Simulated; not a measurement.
## Nudged elastic band of CuSn₄O₈ (charge +1) (part 3 of 3)

Continued. System: CuSn₄O₈ (defect cell, 13 atoms in the cell, total charge +1). Method: DFT PBE, scalar-relativistic, plane waves, PAW, no spin polarisation; cutoff 420 eV, 3×3×3 k-mesh, Gaussian smearing of 0.02 eV. The structure derives from a Materials Project entry. It belongs to a series of runs on one base structure; here: climbing-image band for the jump of Cu by 0.73 A.

Geometry of the input (Å; fractional positions):
```
0.0000  4.8272  -3.2382
0.0000  -4.8272  -3.2382
-4.8272  0.0000  3.2382
Sn 0.2597  0.7684  0.5423
Sn 0.7240  0.2195  0.4577
Sn -0.0140  0.0145  -0.0075
Sn 0.5199  0.4956  0.0075
O  0.5549  0.7607  0.8334
O  0.0620  0.2388  0.7786
O  0.9581  0.7855  0.2214
O  0.4251  0.2235  0.1666
O  0.5168  0.1978  0.6979
O  -0.0316  0.6854  0.6816
O  0.5017  0.7889  0.3184
O  -0.0021  0.3210  0.3021
Cu 1.0673  0.5694  1.0000
```

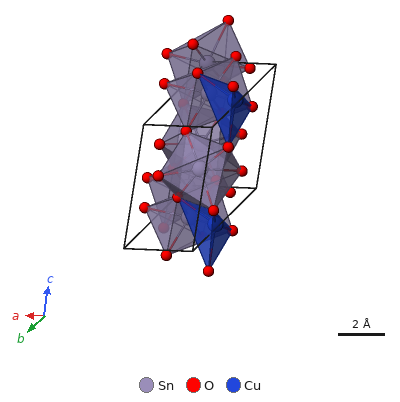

*The input geometry (polyhedral view of the cell of the calculation, seen at an oblique angle; polyhedra are completed across the faces of the cell).*

```
SCF converged after 7 iterations
Free energy (F): -35270.736185 eV
Harris-Foulkes:  -35270.736185 eV  (|F-HF|=4.19e-9)
Internal energy: -35270.736184 eV  (E = F + TS)
E sigma→0 (E₀):  -35270.736184 eV
Entropy (-TS):   -0.000001 eV (-0.000 meV/atom)
Fermi energy:    12.293011 eV
--- Per-component energies (eV) ---
  E_band       = -576.816895
  E_kinetic    = 2451.031262
  E_local      = -10904.975383  (includes V_loc(G=0)·N_el)
  E_nonlocal   = 670.554672
  E_hartree    = 5342.177837
  E_xc         = -2188.783746
  E_vxc        = -1229.669651  (∫ρ·V_xc dr)
  E_paw        = -19528.452311  (= ΣΔE_a)
  E_vpaw       = -2248.144358  (= ΣTr[D̂ρ^β])
  E_aug_tail   = 0.019843  (compensation charges beyond the density's cutoff)
  E_ewald      = -11112.308356
  E_smearing   = -0.000001  (= −TS)
  E_closure    = 0.000000  (closes the sum)
  E_deformation_potential = 18.707651  (in the stress; not in F)
  Σ components = -35270.736185   (vs F -35270.736185, Δ=0.00e0)
--- Forces (eV/Å), atoms counted from 1 ---
  atom   1  Sn    -0.00417548     0.00142519    -0.00047279
  atom   2  Sn     0.00421165    -0.00143338    -0.00034037
  atom   3  Sn    -0.00138420    -0.00416791     0.00035203
  atom   4  Sn     0.00147483     0.00420943     0.00046355
  atom   5  O     -0.00443889    -0.00048812     0.00375689
  atom   6  O      0.00473778     0.00012789    -0.00984579
  atom   7  O     -0.00474068    -0.00020260    -0.00983887
  atom   8  O      0.00437176     0.00053001     0.00375330
  atom   9  O     -0.00053607     0.00436934    -0.00374723
  atom  10  O      0.00016316    -0.00474388     0.00983506
  atom  11  O     -0.00017013     0.00471699     0.00983250
  atom  12  O      0.00046662    -0.00444624    -0.00374823
  atom  13  Cu     0.00001941     0.00010306    -0.00000012
  max |Σ_I F_I| component: 2.42e-7 eV/Å
--- Band table (eV; the first three rows and the last of 14) ---
  k-point 0: bands = ["-98.8367", "-56.2886", "-56.2886", "-56.2205", "-10.6170", "-10.3557", "-10.3262", "-9.9573", "-9.9573", "-9.8819", "-9.6703", "-9.6523", "-9.6523", "-9.5933", "-9.5752", "-9.5464", "-9.5421", "-9.5421", "-9.5323", "-9.4868", "-9.4713", "-9.4713", "-9.4414", "-9.4414", "-8.4861", "-6.8362", "-6.8362", "-6.6439", "-6.6439", "-5.6813", "-5.6033", "-5.1722", "2.2916", "2.5039", "2.5039", "5.0373", "5.3570", "6.2642", "6.2642", "6.2796", "6.7604", "7.5430", "7.7255", "7.7585", "7.7585", "7.8690", "8.2169", "8.3921", "8.5322", "8.5322", "8.9643", "8.9643", "9.1720", "9.4864", "9.4864", "9.8110", "10.7710", "11.0217", "11.1841", "11.4045", "11.4045", "12.3457", "14.6167", "14.6167", "15.8276", "16.2728", "16.2728", "17.6258", "17.9757", "19.5644", "20.3380", "20.3380", "20.4042", "20.7236"]
  k-point 1: bands = ["-98.8367", "-56.2886", "-56.2885", "-56.2205", "-10.5275", "-10.4861", "-10.4001", "-10.0804", "-9.7367", "-9.7334", "-9.6758", "-9.6708", "-9.6490", "-9.6438", "-9.5634", "-9.5553", "-9.5361", "-9.5270", "-9.5193", "-9.4992", "-9.4697", "-9.4687", "-9.4442", "-9.4426", "-8.1557", "-7.3221", "-7.0751", "-7.0493", "-6.2577", "-5.5852", "-5.3808", "-5.2954", "2.9747", "3.0575", "3.1159", "4.8021", "5.1455", "5.2713", "5.9769", "6.1671", "6.5463", "6.7170", "7.3871", "7.5467", "7.6353", "7.9609", "8.2806", "8.4293", "8.6180", "8.7410", "8.9926", "9.0181", "9.0840", "9.1936", "9.3776", "9.6177", "11.0325", "11.2103", "11.3325", "11.4015", "12.1536", "12.8576", "15.0456", "15.4809", "15.5021", "16.5437", "16.8286", "17.6231", "18.0839", "19.5003", "20.3090", "20.5548", "20.7557", "20.7649"]
  k-point 2: bands = ["-98.8367", "-56.2885", "-56.2885", "-56.2205", "-10.4560", "-10.3671", "-10.2071", "-10.0658", "-9.9883", "-9.8741", "-9.7802", "-9.7677", "-9.6267", "-9.5942", "-9.5623", "-9.5523", "-9.5478", "-9.5258", "-9.5127", "-9.5073", "-9.4977", "-9.4862", "-9.4620", "-9.4594", "-8.1607", "-7.2666", "-6.7476", "-6.5591", "-6.4171", "-5.9070", "-5.5841", "-5.3630", "2.6601", "2.9961", "3.4089", "5.2708", "5.6007", "5.8691", "5.9886", "6.3022", "6.5014", "6.6631", "7.0627", "7.2532", "7.4646", "7.7713", "8.0604", "8.1987", "8.3809", "8.5382", "8.7194", "8.9338", "9.0488", "9.3093", "9.4604", "9.6330", "11.0551", "11.1550", "11.4158", "11.4829", "12.2333", "13.0020", "14.7713", "15.3121", "15.9112", "17.0142", "17.4186", "17.7764", "18.5398", "19.0605", "19.5834", "20.1136", "20.5249", "20.8929"]
  k-point 13: bands = ["-98.8366", "-56.2885", "-56.2885", "-56.2205", "-10.4910", "-10.4416", "-10.3036", "-10.2154", "-9.9496", "-9.7235", "-9.6682", "-9.6585", "-9.6510", "-9.6412", "-9.5610", "-9.5551", "-9.5434", "-9.5343", "-9.5156", "-9.5032", "-9.4838", "-9.4593", "-9.4440", "-9.4394", "-7.7586", "-7.1446", "-6.9515", "-6.8160", "-6.7478", "-5.9431", "-5.5010", "-5.3520", "2.9802", "3.4504", "3.7320", "4.8936", "5.2635", "5.6608", "5.8543", "6.1891", "6.8949", "6.9837", "7.0099", "7.4810", "7.5783", "7.6294", "8.0309", "8.0824", "8.2944", "8.5918", "8.6150", "8.7537", "8.8033", "9.0074", "9.3140", "9.3600", "11.0805", "11.2910", "11.3905", "11.4477", "11.9845", "13.7512", "14.7940", "15.5136", "15.9859", "16.6172", "17.3492", "17.7276", "18.7866", "19.9229", "20.2646", "20.3474", "20.4582", "20.7168"]
this run last wrote the band of iteration 3 to [file]
--- NEB band (5 images, 3 band iterations, 102 SCF iterations) ---
  forward barrier  = 0.024998 eV
  backward barrier = 0.024998 eV
  lagrangian_above_aufbau_ev (what the smearing adds, to first order; not taken off the barriers): saddle image -0.000000 eV, end points -0.000000 and -0.000000 eV
  climbing image's point = of an order that was not read
  energies are F+E_penalty+E_count in eV, relative to image 0
  image     s (Å)  Δ vs image 0  max|band force component| (eV/Å)
      0    0.0000      0.000000                                 —
      1    0.1848      0.010446                          2.024e-2
  *   2    0.3697      0.024998                          9.845e-3
      3    0.5546      0.010446                          2.023e-2
      4    0.7394      0.000000                                 —
  climbing-image geometry (image 2):
  cell:  # Å, volume = 150.9093 Å³
    - [0.0, 4.8271903452, -3.2381522545]
    - [0.0, -4.8271903452, -3.2381522545]
    - [-4.8271903452, 0.0, 3.2381522545]
  atoms:
    - { symbol: Sn, position: [0.25759108384040225, 0.7660173305725064, 0.5339283086058296] }
    - { symbol: Sn, position: [0.7299843240514495, 0.2236687968732486, 0.463971647667361] }
    - { symbol: Sn, position: [-0.017068013779500704, 0.018966309112989414, -0.008420812291771648] }
    - { symbol: Sn, position: [0.5252813287982888, 0.491359072250266, 0.006320933412155167] }
    - { symbol: O, position: [0.5523192173986513, 0.7549646232022604, 0.8271252143531924] }
    - { symbol: O, position: [0.06264173004071114, 0.24000046833810526, 0.7796676769195663] }
    - { symbol: O, position: [0.9582264084103679, 0.782980663735767, 0.2182348974196376] }
    - { symbol: O, position: [0.42573313129383517, 0.22519717935063235, 0.17077185512350074] }
    - { symbol: O, position: [0.5237522216736455, 0.1966301145434351, 0.7005406304305067] }
    - { symbol: O, position: [-0.03403111938763259, 0.6863085038750482, 0.675250938778372] }
    - { symbol: O, position: [0.5089505019987676, 0.7907227255790801, 0.32264640304923764] }
    - { symbol: O, position: [-0.0060154151661139035, 0.3232159916652779, 0.29735898926279447] }
    - { symbol: Cu, position: [1.1239450309271277, 0.6250050882513831, 0.998950614719618] }
```

The last band as extended XYZ (Å, eV, eV/Å):
```
13
Lattice="0.0000 4.8272 -3.2382 0.0000 -4.8272 -3.2382 -4.8272 0.0000 3.2382" Properties=species:S:1:pos:R:3:forces:R:3 image=0 energy=-35270.76118
Sn   -2.6180   -2.4554   -1.5731    0.0050  -0.0018   0.0020
Sn   -2.2093    2.4351   -1.5731   -0.0049   0.0016   0.0021
Sn    0.0361   -0.1376   -0.0257    0.0007   0.0029  -0.0016
Sn   -0.0361    0.1172   -3.2639   -0.0004  -0.0027  -0.0008
O    -4.0232   -0.9934   -1.5610   -0.0008   0.0016   0.0001
O    -3.7585   -0.8533    1.5471   -0.0036   0.0026  -0.0006
O    -1.0688    0.8329   -4.9292    0.0035  -0.0029  -0.0006
O    -0.8040    0.9731   -1.5610    0.0006  -0.0015   0.0001
O    -3.3688    1.5396   -0.0542    0.0000   0.0014  -0.0010
O    -3.2900   -3.4611    0.0900   -0.0020   0.0028   0.0001
O    -1.5372   -1.3864   -3.1481    0.0017  -0.0030   0.0000
O    -1.4584   -1.5599   -0.0543   -0.0002  -0.0014  -0.0007
Cu   -4.8273    2.4034   -2.0618    0.0003   0.0003   0.0010
13
Lattice="0.0000 4.8272 -3.2382 0.0000 -4.8272 -3.2382 -4.8272 0.0000 3.2382" Properties=species:S:1:pos:R:3:forces:R:3 image=1 energy=-35270.75074
Sn   -2.5935   -2.4508   -1.5778   -0.0176   0.0137  -0.0038
Sn   -2.2286    2.4355   -1.5778    0.0177  -0.0138  -0.0037
Sn    0.0431   -0.1638   -0.0307    0.0129   0.0153   0.0055
Sn   -0.0381    0.1486   -3.2689   -0.0128  -0.0153   0.0057
O    -4.0040   -0.9822   -1.5514   -0.0017   0.0033  -0.0071
O    -3.7622   -0.8523    1.5383   -0.0049  -0.0165  -0.0333
O    -1.0599    0.8370   -4.9380    0.0049   0.0164  -0.0333
O    -0.8181    0.9670   -1.5514    0.0016  -0.0032  -0.0071
O    -3.3805    1.5664   -0.0548   -0.0001   0.0059  -0.0053
O    -3.2742   -3.4737    0.0752   -0.0005  -0.0076  -0.0062
O    -1.5479   -1.3687   -3.1629    0.0005   0.0076  -0.0062
O    -1.4417   -1.5817   -0.0548    0.0001  -0.0060  -0.0053
Cu   -4.8247    2.4059   -2.2389    0.0001   0.0001   0.1004
13
Lattice="0.0000 4.8272 -3.2382 0.0000 -4.8272 -3.2382 -4.8272 0.0000 3.2382" Properties=species:S:1:pos:R:3:forces:R:3 image=2 energy=-35270.73619
Sn   -2.5774   -2.4543   -1.5857   -0.0042   0.0014  -0.0005
Sn   -2.2397    2.4441   -1.5857    0.0042  -0.0014  -0.0003
Sn    0.0406   -0.1739   -0.0334   -0.0014  -0.0042   0.0004
Sn   -0.0305    0.1637   -3.2716    0.0015   0.0042   0.0005
O    -3.9927   -0.9782   -1.5548   -0.0044  -0.0005   0.0038
O    -3.7636   -0.8561    1.5447    0.0047   0.0001  -0.0098
O    -1.0535    0.8459   -4.9316   -0.0047  -0.0002  -0.0098
O    -0.8243    0.9680   -1.5548    0.0044   0.0005   0.0038
O    -3.3816    1.5791   -0.0643   -0.0005   0.0044  -0.0037
O    -3.2596   -3.4772    0.0744    0.0002  -0.0047   0.0098
O    -1.5575   -1.3602   -3.1638   -0.0002   0.0047   0.0098
O    -1.4354   -1.5893   -0.0643    0.0005  -0.0044  -0.0037
Cu   -4.8221    2.4085   -2.4286    0.0000   0.0001   0.0000
13
Lattice="0.0000 4.8272 -3.2382 0.0000 -4.8272 -3.2382 -4.8272 0.0000 3.2382" Properties=species:S:1:pos:R:3:forces:R:3 image=3 energy=-35270.75074
Sn   -2.5622   -2.4567   -1.5884    0.0153  -0.0128  -0.0057
Sn   -2.2498    2.4516   -1.5884   -0.0153   0.0129  -0.0055
Sn    0.0372   -0.1850   -0.0413   -0.0137  -0.0176   0.0037
Sn   -0.0220    0.1799   -3.2794    0.0138   0.0177   0.0038
O    -3.9800   -0.9719   -1.5643   -0.0059  -0.0001   0.0053
O    -3.7671   -0.8657    1.5438    0.0076  -0.0005   0.0062
O    -1.0449    0.8606   -4.9324   -0.0076   0.0005   0.0062
O    -0.8319    0.9668   -1.5643    0.0059   0.0001   0.0053
O    -3.3806    1.5904   -0.0677    0.0032   0.0016   0.0071
O    -3.2506   -3.4786    0.0808   -0.0164   0.0049   0.0333
O    -1.5613   -1.3537   -3.1574    0.0165  -0.0049   0.0333
O    -1.4314   -1.5955   -0.0677   -0.0033  -0.0017   0.0071
Cu   -4.8196    2.4110   -2.6183    0.0000   0.0001  -0.1004
13
Lattice="0.0000 4.8272 -3.2382 0.0000 -4.8272 -3.2382 -4.8272 0.0000 3.2382" Properties=species:S:1:pos:R:3:forces:R:3 image=4 energy=-35270.76118
Sn   -2.5308   -2.4497   -1.5933    0.0027  -0.0004   0.0008
Sn   -2.2760    2.4497   -1.5934   -0.0029   0.0007   0.0016
Sn    0.0418   -0.2044   -0.0460    0.0018   0.0050  -0.0020
Sn   -0.0215    0.2043   -3.2841   -0.0016  -0.0049  -0.0021
O    -3.9532   -0.9552   -1.5648   -0.0014   0.0000   0.0010
O    -3.7797   -0.8764    1.5291   -0.0028  -0.0020  -0.0001
O    -1.0272    0.8764   -4.9472    0.0030   0.0017   0.0000
O    -0.8537    0.9552   -1.5648    0.0014  -0.0002   0.0007
O    -3.3867    1.6096   -0.0581    0.0015   0.0006  -0.0001
O    -3.2465   -3.4824    0.0720    0.0029   0.0035   0.0006
O    -1.5603   -1.3449   -3.1662   -0.0026  -0.0036   0.0006
O    -1.4202   -1.6096   -0.0581   -0.0016  -0.0008  -0.0001
Cu   -4.8170    2.4135   -2.7954   -0.0003   0.0003  -0.0010
```

Summary:

```tsv
quantity	value
outcome	converged
highest image above the start	0.025 eV
highest image above the end	0.025 eV
electrons treated	122
hardware	4 threads of Arm Neoverse V1, 24 GiB of memory available, shared host
wall time	80 s (CPU time 4.2 min)
peak memory	1 GiB
```

Notes:

The run has no spin polarisation, so a magnetic state may lie lower. The order of the saddle point was not checked.
